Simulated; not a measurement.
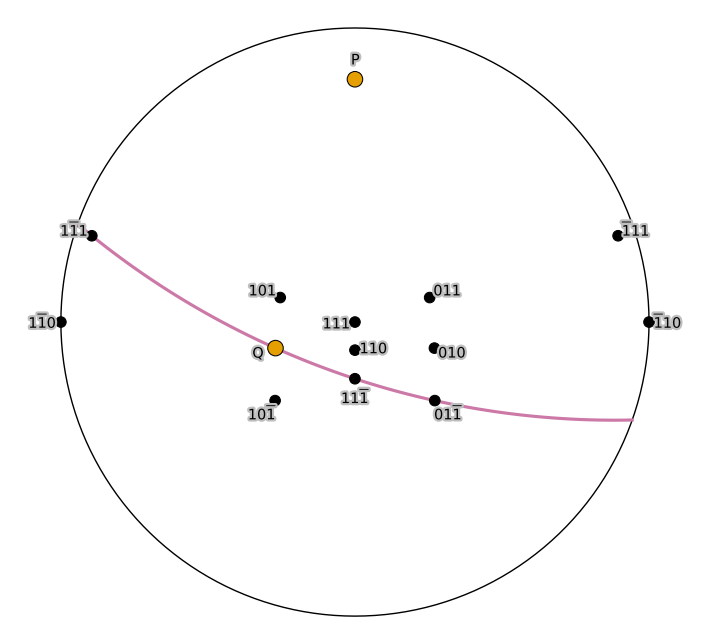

For SbAs, the end point of a relaxation with DFT PBEsol, scalar-relativistic, plane waves, PAW: stereographic projection of plane normals (upper hemisphere) centred on (1 1 1). All values are computed from the atomic coordinates in the standard setting (tolerance 0.002 Å).

a = 4.058 Å, b = 4.058 Å, c = 10.523 Å, α = 90.00°, β = 90.00°, γ = 120.00°.

**Index the poles marked P, Q.**

P is (0 0 1), in four indices (0 0 0 1), 79.1° from the centre; Q is (1 0 0), in four indices (1 0 −1 0), 31.7° from the centre.

**Which zone does the coloured great circle trace?**

The zone [0 1 1]: its poles satisfy k + l = 0.

**What is the angle between the normals of (−1 1 0) and (1 0 1), and what are their d_hkl = 1/|g|?**

118.3°; d = 3.514 Å and 3.333 Å.

Run time: a run of the PBEsol cell relaxation behind this (2 atoms in its input) needed 4.7 min of wall time on one thread of Intel Xeon at 2.5 GHz (Skylake/Cascade Lake), with a peak memory of 0.54 GiB. The host was shared with other jobs. The program was a development build.
